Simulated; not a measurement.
**Run report: GaAs, geometry relaxation (part 2 of 2)**

The same run, continued: GaAs (F-43m, 2 atoms in the cell); DFT, PBEsol, plane waves, PAW, no spin polarisation; cutoff 420 eV, 1×1×1 k-mesh, Gaussian smearing of 0.02 eV. The structure derives from an entry of the Crystallography Open Database. Some settings of this run were made unusual or wrong on purpose.

Geometry of the input (Å; fractional positions):
```
0.0000  2.8268  2.8268
2.8268  0.0000  2.8268
2.8268  2.8268  0.0000
Ga 0.0000  0.0000  0.0000
As 0.7500  0.7500  0.7500
```

## Output, continued
```
SCF iter   1: F=—  HF=-8550.057910 eV  |F-HF|=—  |Δ(HF+E_count)|=         —  Δρ=5.20e-4  dr2=4.82e-5  ethr=3.81e-7  ⟨swp⟩=2.0  Hψ=116  notcnv=0
preconditioner: auto → LDOS  [insulator: Δε(μ)=2.040 eV  Ē_g=11.192 eV  σ=0.020 eV  W_gap=0.67  n_scr=14 (ndim 8)  ℏωp=12.8 eV  f_vac=0.447  D(μ)=154.26/eV (n_scr^D=6374)  ε∞_Penn≈2.3  β→1.0]
SCF iter   2: F=—  HF=-8550.070887 eV  |F-HF|=—  |Δ(HF+E_count)|=   1.30e-2  Δρ=6.99e-5  dr2=1.59e-5  ethr=1.72e-7  ⟨swp⟩=4.0  Hψ=47  notcnv=0
SCF iter   3: F=—  HF=-8550.070701 eV  |F-HF|=—  |Δ(HF+E_count)|=   1.85e-4  Δρ=6.04e-5  dr2=3.36e-6  ethr=5.70e-8  ⟨swp⟩=2.0  Hψ=28  notcnv=0
SCF iter   4: F=—  HF=-8550.070731 eV  |F-HF|=—  |Δ(HF+E_count)|=   3.00e-5  Δρ=3.41e-5  dr2=1.73e-6  ethr=1.20e-8  ⟨swp⟩=2.0  Hψ=25  notcnv=0
SCF iter   5: F=—  HF=-8550.070871 eV  |F-HF|=—  |Δ(HF+E_count)|=   1.40e-4  Δρ=6.82e-6  dr2=1.33e-7  ethr=6.20e-9  ⟨swp⟩=2.0  Hψ=28  notcnv=0
SCF iter   6: F=—  HF=-8550.070875 eV  |F-HF|=—  |Δ(HF+E_count)|=   3.91e-6  Δρ=3.46e-6  dr2=5.13e-8  ethr=4.75e-10  ⟨swp⟩=2.0  Hψ=33  notcnv=0
SCF iter   7: F=—  HF=-8550.070876 eV  |F-HF|=—  |Δ(HF+E_count)|=   2.53e-7  Δρ=1.94e-6  dr2=1.88e-8  ethr=1.83e-10  ⟨swp⟩=2.0  Hψ=33  notcnv=0
SCF iter   8: F=—  HF=-8550.070876 eV  |F-HF|=—  |Δ(HF+E_count)|=   2.38e-8  Δρ=1.36e-6  dr2=1.03e-8  ethr=6.70e-11  ⟨swp⟩=2.0  Hψ=19  notcnv=0
SCF iter   9: F=—  HF=-8550.070876 eV  |F-HF|=—  |Δ(HF+E_count)|=   5.17e-9  Δρ=1.48e-6  dr2=1.12e-8  ethr=3.68e-11  ⟨swp⟩=1.0  Hψ=18  notcnv=0
SCF iter  10: F=—  HF=-8550.070876 eV  |F-HF|=—  |Δ(HF+E_count)|=   1.37e-8  Δρ=1.21e-6  dr2=6.90e-9  ethr=3.68e-11  ⟨swp⟩=2.0  Hψ=19  notcnv=0
SCF iter  11: F=—  HF=-8550.070876 eV  |F-HF|=—  |Δ(HF+E_count)|=   6.89e-8  Δρ=1.02e-6  dr2=2.38e-9  ethr=2.46e-11  ⟨swp⟩=2.0  Hψ=23  notcnv=0
SCF iter  12: F=—  HF=-8550.070876 eV  |F-HF|=—  |Δ(HF+E_count)|=   7.94e-8  Δρ=3.51e-7  dr2=1.60e-10  ethr=8.49e-12  ⟨swp⟩=2.0  Hψ=23  notcnv=0
SCF iter  13: F=—  HF=-8550.070876 eV  |F-HF|=—  |Δ(HF+E_count)|=   2.34e-8  Δρ=1.39e-7  dr2=1.79e-11  ethr=1.00e-12  ⟨swp⟩=4.0  Hψ=84  notcnv=0
SCF iter  14: F=-8550.070876 eV  HF=-8550.070876 eV  |F-HF|=9.46e-11  |Δ(HF+E_count)|=  3.73e-10  Δρ=3.15e-8  dr2=1.34e-12  ethr=1.00e-12  ⟨swp⟩=5.0  Hψ=72  notcnv=0
smearing: bands 12 to 14 share 4.000 electrons (bands counted from 0; each is filled to between 0.6667 and 0.6667 of a full level; at each k-point the levels lie within 9.2e-14 eV, against a smearing width of 0.0200 eV). These levels lie on atom 1 (counted from 0 in the run's list of atoms), on whose pseudo-atomic orbitals the least share of any combination of these levels is 0.910. The entropy term TS of this state is 0.0309 eV
SCF 19 converged in 14 iterations: F = -8550.070876 eV  dr2 = 1.34e-12
relax step  19: F+E_penalty+E_count = -8550.07087565 eV  Δ(F+E_penalty+E_count) = -7.793e-4 eV  max|allowed force component| = 2.390e-27 eV/Å  Δτ_max = 0.0000 Å  P = +0.008 GPa  Ω = 152.593 Å³  stress off target by 7.79e-3 GPa  SCF on the basis re-selected at this cell (its energy is not comparable with the rows above)  (14 SCF iters)
```

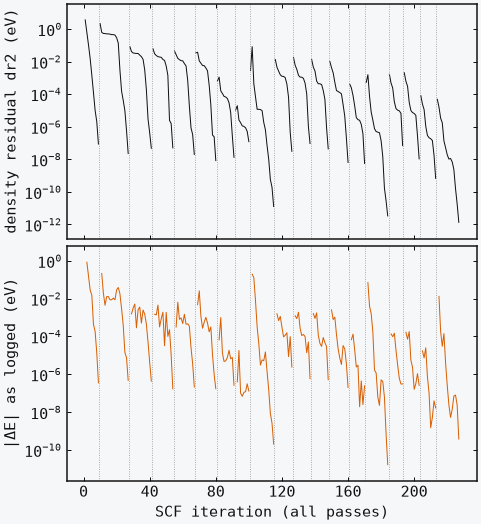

Convergence of the self-consistent field: density residual dr2 and size of the energy change against the SCF iteration. The dotted lines part the SCF passes of the relaxation: geometry steps, rejected trials and re-solves on a re-selected basis. The 19 passes take 9 to 18 iterations each, 227 in all.

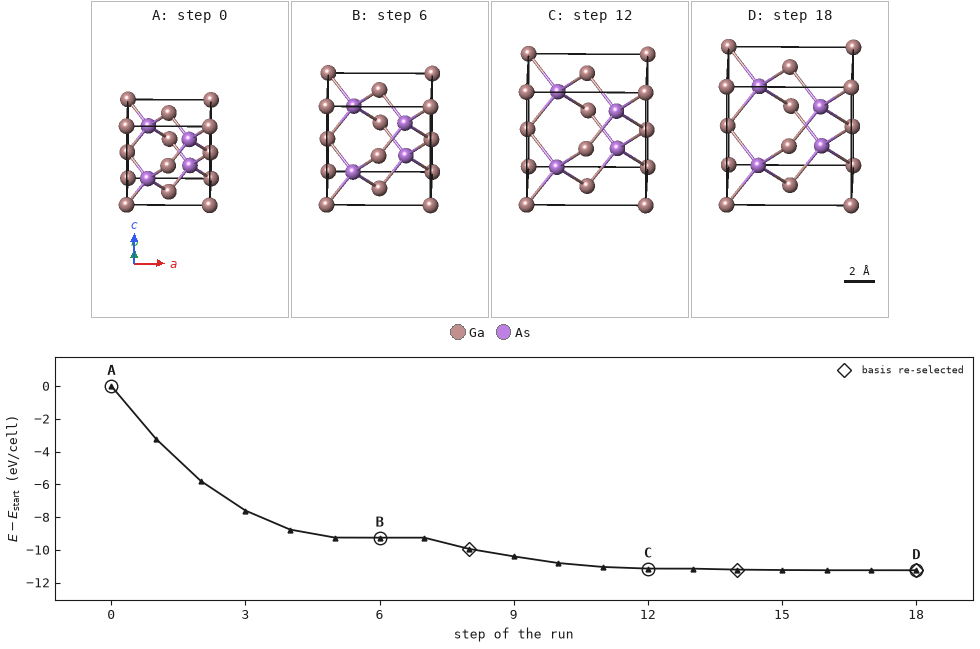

Frames of the relaxation (ball-and-stick view of the cell 4 times as large as that of the calculation, set on its symmetry axes, seen at an oblique angle) above the curves, on which the letters mark them (the first geometry is step 0 here and step 1 in the log).

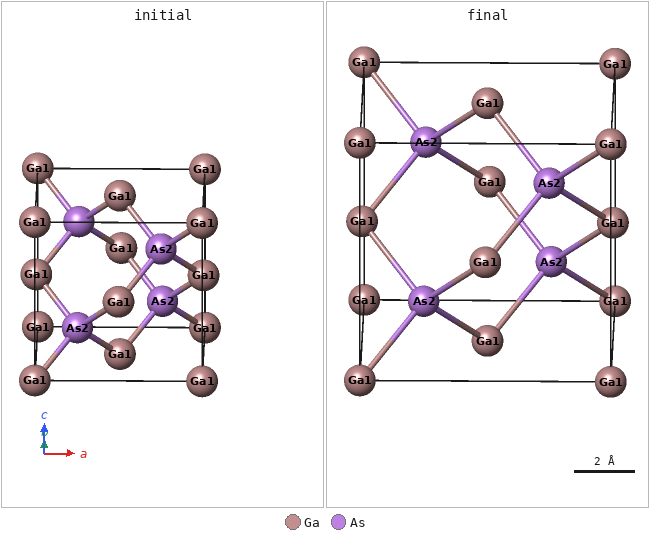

Before (left) and after (right) the relaxation, at one scale (ball-and-stick view of the cell 4 times as large as that of the calculation, set on its symmetry axes, seen at an oblique angle). Over 15 geometry steps the energy falls by 11.246 eV per cell of the calculation. All forces vanish by symmetry, so only the cell relaxes. The pressure goes from 44.74 to 0.01 GPa. The basis was re-selected twice at an unchanged geometry, which shifts the energy a little without any move. The atoms keep their places relative to the cell (all moves are under 0.005 Å). Cell: a = b = c 5.654 → 8.483 Å (+50.0 %). Volume +237.8 %. Distances before and after: Ga1–As2 2.448 → 3.673 Å. Near contacts open: Ga1–As2 (2.45 → 3.67 Å). The space group stays F-43m (No. 216). The energy change given includes the shifts at the re-selections in mid-walk, which come without any move. A last SCF at the same geometry on a re-selected plane-wave basis shifts the energy by −0.8 meV per cell of the calculation. (Atoms are counted from 1 in the order of the input.)

```
basis re-selected at this cell: Δ(F+E_penalty+E_count) = -7.793e-4 eV, ΔP = -0.001 GPa vs the last step (what re-selecting the basis moved, of the pressure what is left beyond the Pulay correction that the steps carried, after the strain that the cell walked since its last selection, with what the two solves' SCF thresholds leave and, on support functions, any second-order correction that the steps lacked; it is no measure of the basis error at this ecutwfc). The dense FFT grid was sized anew with the basis: this SCF ran on 45×45×45 points, the steps before it on 40×40×40, so part of this shift can come from that change (see relax.cell in the input reference). This SCF's stress stands 7.79e-3 GPa from its target on what of the cell is left free (relax.cell.stress_tol is 5.00e-2 GPa) and its largest allowed force component is 2.39e-27 eV/Å (relax.f_tol is 5.00e-3 eV/Å): within both
SCF converged after 14 iterations
Free energy (F): -8550.070876 eV
Harris-Foulkes:  -8550.070876 eV  (|F-HF|=9.46e-11)
Internal energy: -8550.040023 eV  (E = F + TS)
E sigma→0 (E₀):  -8550.055449 eV
Entropy (-TS):   -0.030852 eV (-15.426 meV/atom)
Fermi energy:    -0.368920 eV
--- Per-component energies (eV) ---
  E_band       = -537.493339
  E_kinetic    = 213.486951
  E_local      = -5477.344874  (includes V_loc(G=0)·N_el)
  E_nonlocal   = -248.001658
  E_hartree    = 2635.585738
  E_xc         = -142.390515
  E_vxc        = -130.138603  (∫ρ·V_xc dr)
  E_paw        = -3734.500099  (= ΣΔE_a)
  E_vpaw       = -166.666552  (= ΣTr[D̂ρ^β])
  E_aug_tail   = -0.000096  (compensation charges beyond the density's cutoff)
  E_ewald      = -1798.704876
  E_core_change = 1.829407  (= ΣΔE_core)
  E_smearing   = -0.030852  (= −TS)
  E_closure    = -0.000000  (closes the sum)
  Σ components = -8550.070876   (vs F -8550.070876, Δ=0.00e0)
--- Forces (eV/Å), atoms counted from 1 ---
  atom   1  Ga     0.00000000    -0.00000000     0.00000000
  atom   2  As     0.00000000    -0.00000000    -0.00000000
  max |Σ_I F_I| component: 7.81e-27 eV/Å
--- Stress (GPa, compression-positive) ---
        0.007787       0.000000       0.000000
        0.000000       0.007787       0.000000
        0.000000       0.000000       0.007787
  P = ⅓ Tr σ = 0.0078 GPa (0.078 kbar)
--- Band table (eV) ---
  k-point 0: bands = ["-34.7715", "-34.7715", "-34.7709", "-34.7709", "-34.7709", "-15.9283", "-15.9283", "-15.9257", "-15.9257", "-15.9257", "-9.2594", "-5.2478", "-0.3750", "-0.3750", "-0.3750", "1.6727", "1.6727", "1.6727"]
--- Relaxed structure (16 steps of the walk, 16 accepted, 3 SCFs on fresh bases) ---
  F+E_penalty+E_count = -8550.07087565 eV   max|allowed force component| = 2.390e-27 eV/Å   (the final SCF, on the basis selected at the relaxed cell)
  cell:  # Å, volume = 152.5934 Å³
    - [1.171830649352469e-33, 4.241328715788399, 4.241328715788399]
    - [4.241328715788399, -2.0791381868276328e-34, 4.241328715788399]
    - [4.241328715788399, 4.241328715788399, 3.637203731967288e-33]
  atoms:
    - { symbol: Ga, position: [7.738169170924411e-34, -7.922225773875517e-34, -4.655690608646449e-34] }
    - { symbol: As, position: [0.7500000000000001, 0.7500000000000001, 0.7500000000000001] }
```

## Trajectory as extended XYZ (Å, eV, eV/Å), 19 frames, from step=1 to step=19
```
2
Lattice="0.0000 2.8268 2.8268 2.8268 0.0000 2.8268 2.8268 2.8268 0.0000" Properties=species:S:1:pos:R:3:forces:R:3 step=1 energy=-8538.82371 pressure_GPa=44.74
Ga    0.0000    0.0000    0.0000    0.0000   0.0000   0.0000
As    4.2403    4.2403    4.2403    0.0000   0.0000   0.0000
2
Lattice="0.0000 2.9647 2.9647 2.9647 0.0000 2.9647 2.9647 2.9647 0.0000" Properties=species:S:1:pos:R:3:forces:R:3 step=2 energy=-8542.05141 pressure_GPa=66.33
Ga    0.0000    0.0000    0.0000    0.0000   0.0000   0.0000
As    4.4470    4.4470    4.4470    0.0000   0.0000   0.0000
2
Lattice="0.0000 3.1025 3.1025 3.1025 0.0000 3.1025 3.1025 3.1025 0.0000" Properties=species:S:1:pos:R:3:forces:R:3 step=3 energy=-8544.61688 pressure_GPa=43.55
Ga    0.0000    0.0000    0.0000    0.0000   0.0000   0.0000
As    4.6537    4.6537    4.6537    0.0000   0.0000   0.0000
2
Lattice="0.0000 3.2403 3.2403 3.2403 0.0000 3.2403 3.2403 3.2403 0.0000" Properties=species:S:1:pos:R:3:forces:R:3 step=4 energy=-8546.42764 pressure_GPa=27.34
Ga    0.0000    0.0000    0.0000    0.0000   0.0000   0.0000
As    4.8604    4.8604    4.8604    0.0000   0.0000   0.0000
2
Lattice="0.0000 3.3781 3.3781 3.3781 0.0000 3.3781 3.3781 3.3781 0.0000" Properties=species:S:1:pos:R:3:forces:R:3 step=5 energy=-8547.58951 pressure_GPa=14.31
Ga    0.0000    0.0000    0.0000    0.0000   0.0000   0.0000
As    5.0671    5.0671    5.0671    0.0000   0.0000   0.0000
2
Lattice="0.0000 3.5159 3.5159 3.5159 0.0000 3.5159 3.5159 3.5159 0.0000" Properties=species:S:1:pos:R:3:forces:R:3 step=6 energy=-8548.07625 pressure_GPa=1.68
Ga    0.0000    0.0000    0.0000    0.0000   0.0000   0.0000
As    5.2738    5.2738    5.2738    0.0000   0.0000   0.0000
2
Lattice="0.0000 3.5360 3.5360 3.5360 0.0000 3.5360 3.5360 3.5360 0.0000" Properties=species:S:1:pos:R:3:forces:R:3 step=7 energy=-8548.08266 pressure_GPa=-0.25
Ga    0.0000    0.0000    0.0000    0.0000   0.0000   0.0000
As    5.3040    5.3040    5.3040    0.0000   0.0000   0.0000
2
Lattice="0.0000 3.5334 3.5334 3.5334 0.0000 3.5334 3.5334 3.5334 0.0000" Properties=species:S:1:pos:R:3:forces:R:3 step=8 energy=-8548.08285 pressure_GPa=0.00
Ga    0.0000    0.0000    0.0000    0.0000   0.0000   0.0000
As    5.3001    5.3001    5.3001    0.0000   0.0000   0.0000
2
Lattice="0.0000 3.5334 3.5334 3.5334 0.0000 3.5334 3.5334 3.5334 0.0000" Properties=species:S:1:pos:R:3:forces:R:3 step=9 energy=-8548.76612 pressure_GPa=10.88
Ga    0.0000    0.0000    0.0000    0.0000   0.0000   0.0000
As    5.3001    5.3001    5.3001    0.0000   0.0000   0.0000
2
Lattice="0.0000 3.6383 3.6383 3.6383 0.0000 3.6383 3.6383 3.6383 0.0000" Properties=species:S:1:pos:R:3:forces:R:3 step=10 energy=-8549.22374 pressure_GPa=7.47
Ga    0.0000    0.0000    0.0000    0.0000   0.0000   0.0000
As    5.4575    5.4575    5.4575    0.0000   0.0000   0.0000
2
Lattice="0.0000 3.7761 3.7761 3.7761 0.0000 3.7761 3.7761 3.7761 0.0000" Properties=species:S:1:pos:R:3:forces:R:3 step=11 energy=-8549.63203 pressure_GPa=4.33
Ga    0.0000    0.0000    0.0000    0.0000   0.0000   0.0000
As    5.6642    5.6642    5.6642    0.0000   0.0000   0.0000
2
Lattice="0.0000 3.9139 3.9139 3.9139 0.0000 3.9139 3.9139 3.9139 0.0000" Properties=species:S:1:pos:R:3:forces:R:3 step=12 energy=-8549.87178 pressure_GPa=2.14
Ga    0.0000    0.0000    0.0000    0.0000   0.0000   0.0000
As    5.8709    5.8709    5.8709    0.0000   0.0000   0.0000
2
Lattice="0.0000 4.0517 4.0517 4.0517 0.0000 4.0517 4.0517 4.0517 0.0000" Properties=species:S:1:pos:R:3:forces:R:3 step=13 energy=-8549.97075 pressure_GPa=0.37
Ga    0.0000    0.0000    0.0000    0.0000   0.0000   0.0000
As    6.0776    6.0776    6.0776    0.0000   0.0000   0.0000
2
Lattice="0.0000 4.0826 4.0826 4.0826 0.0000 4.0826 4.0826 4.0826 0.0000" Properties=species:S:1:pos:R:3:forces:R:3 step=14 energy=-8549.97364 pressure_GPa=-0.03
Ga    0.0000    0.0000    0.0000    0.0000   0.0000   0.0000
As    6.1240    6.1240    6.1240    0.0000   0.0000   0.0000
2
Lattice="0.0000 4.0826 4.0826 4.0826 0.0000 4.0826 4.0826 4.0826 0.0000" Properties=species:S:1:pos:R:3:forces:R:3 step=15 energy=-8550.03321 pressure_GPa=0.81
Ga    0.0000    0.0000    0.0000    0.0000   0.0000   0.0000
As    6.1240    6.1240    6.1240    0.0000   0.0000   0.0000
2
Lattice="0.0000 4.1476 4.1476 4.1476 0.0000 4.1476 4.1476 4.1476 0.0000" Properties=species:S:1:pos:R:3:forces:R:3 step=16 energy=-8550.05808 pressure_GPa=0.43
Ga    0.0000    0.0000    0.0000    0.0000   0.0000   0.0000
As    6.2214    6.2214    6.2214    0.0000   0.0000   0.0000
2
Lattice="0.0000 4.2250 4.2250 4.2250 0.0000 4.2250 4.2250 4.2250 0.0000" Properties=species:S:1:pos:R:3:forces:R:3 step=17 energy=-8550.06978 pressure_GPa=0.07
Ga    0.0000    0.0000    0.0000    0.0000   0.0000   0.0000
As    6.3375    6.3375    6.3375    0.0000   0.0000   0.0000
2
Lattice="0.0000 4.2413 4.2413 4.2413 0.0000 4.2413 4.2413 4.2413 0.0000" Properties=species:S:1:pos:R:3:forces:R:3 step=18 energy=-8550.07010 pressure_GPa=0.01
Ga    0.0000    0.0000    0.0000    0.0000   0.0000   0.0000
As    6.3620    6.3620    6.3620    0.0000   0.0000   0.0000
2
Lattice="0.0000 4.2413 4.2413 4.2413 0.0000 4.2413 4.2413 4.2413 0.0000" Properties=species:S:1:pos:R:3:forces:R:3 step=19 energy=-8550.07088 pressure_GPa=0.01
Ga    0.0000    0.0000    0.0000    0.0000   0.0000   0.0000
As    6.3620    6.3620    6.3620    0.0000   0.0000   0.0000
```

## Outcome

- outcome: converged
- space group (tolerance 0.01 Å): F-43m (216)
- electrons treated: 28
- free energy: −8550.0709 eV
- Fermi energy: −0.369 eV
- gap on the k-point mesh: none (metallic)
- pressure: 0.01 GPa
- final volume: 152.59 Å³
- largest force (length of the vector) at the end: under 0.001 eV/Å
- final cell: a = 5.998 Å, b = 5.998 Å, c = 5.998 Å, α = 60.00°, β = 60.00°, γ = 60.00°
- hardware: 1 thread of Intel Xeon @ 2.50GHz (Skylake/Cascade Lake), 192 GiB of memory available, shared host
- wall time: 27 s
- peak memory: 0.42 GiB

## Diagnosis

A setting was made wrong on purpose: one k-point for a small cell (`kpoints.mp_grid.grid`). One point cannot sample the zone of a small cell. The run converged all the same; its numbers are those of the faulty input and shouldn't be used.
